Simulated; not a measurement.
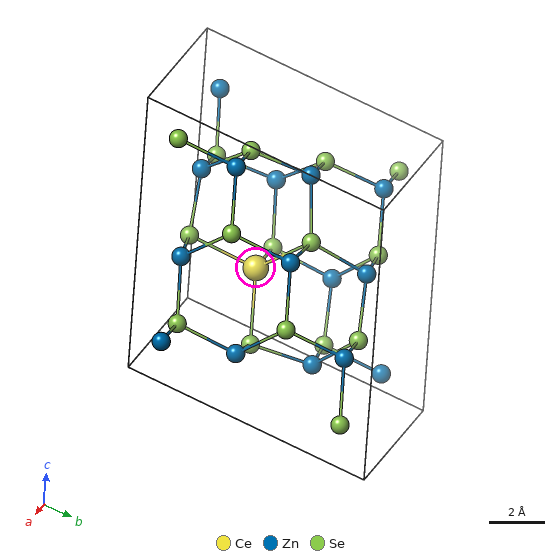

Drawn in the ball-and-stick manner and seen slightly off an axis. One supercell is framed, with atoms on its boundary repeated. The host is ZnSe, in a cell of 32 sites, and the cell is neutral. A ring marks the defect's site.

Which defect is modelled here, and what are its neighbours?

Cerium on a zinc site (a substitutional impurity). It is bonded to four Se in a tetrahedral arrangement at about 2.8 Å.

The atoms were relaxed in the host's cell with the program, DFT PBE+U, scalar-relativistic, plane waves, PAW.

Cost: a run of the PBE+U relaxation behind this (32 atoms in its input) needed 7 min on 8 threads of Arm Neoverse V2, with a peak memory of 7 GiB. The machine was shared, so the time is rough. The program was a development build.
